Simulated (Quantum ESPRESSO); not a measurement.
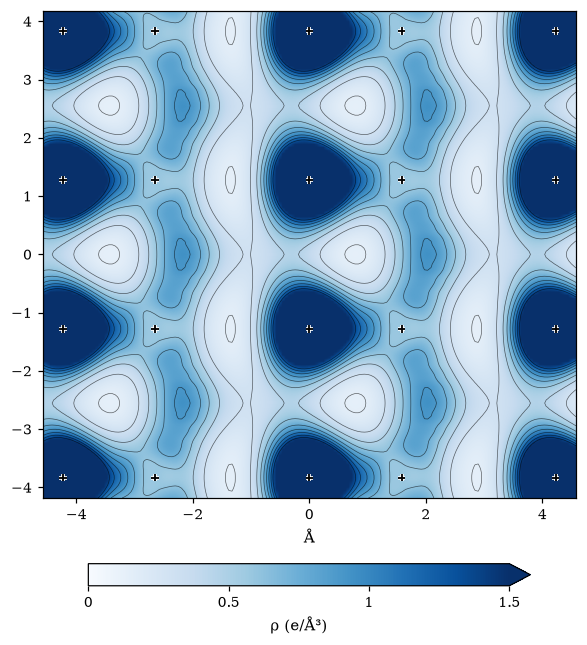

The valence electron density on a plane through atoms (crosses mark nuclei in the plane).

These are results of Kohn-Sham DFT of a periodic cell, PBEsol, GBRV 1.5 PBEsol (Quantum ESPRESSO 7.5), not measurements.

Candidates:
A. BN, a = 2.55 Å, b = 2.55 Å, c = 4.23 Å, α = 90.00°, β = 90.00°, γ = 120.00°. Space group P6₃mc; a structure from a database of computed crystals, not necessarily the ambient phase; computed pressure about −5 GPa in this cell.
B. SbAs, a = 4.07 Å, b = 4.07 Å, c = 11.15 Å, α = 90.00°, β = 90.00°, γ = 120.00°. Space group R3m; a structure from a database of computed crystals, not necessarily the ambient phase.
C. TaN, a = 4.42 Å, b = 4.42 Å, c = 4.42 Å, α = 90.00°, β = 90.00°, γ = 90.00°. Space group Fm-3m; a structure from a database of computed crystals, not necessarily the ambient phase; computed pressure about −11 GPa in this cell.

Which system is this?

Candidate A: BN on the (11̄0) plane of the conventional cell, which holds N and B. B–N (1.58 Å): the density is about 1.4 e/Å³ at the midpoint.

Run times: 3 timed runs behind this (PBEsol single point; inputs of 2 to 4 atoms) took 10 to 26 s of wall time each, on 2 MPI ranks of Arm Neoverse V1. The hosts were shared with other jobs.
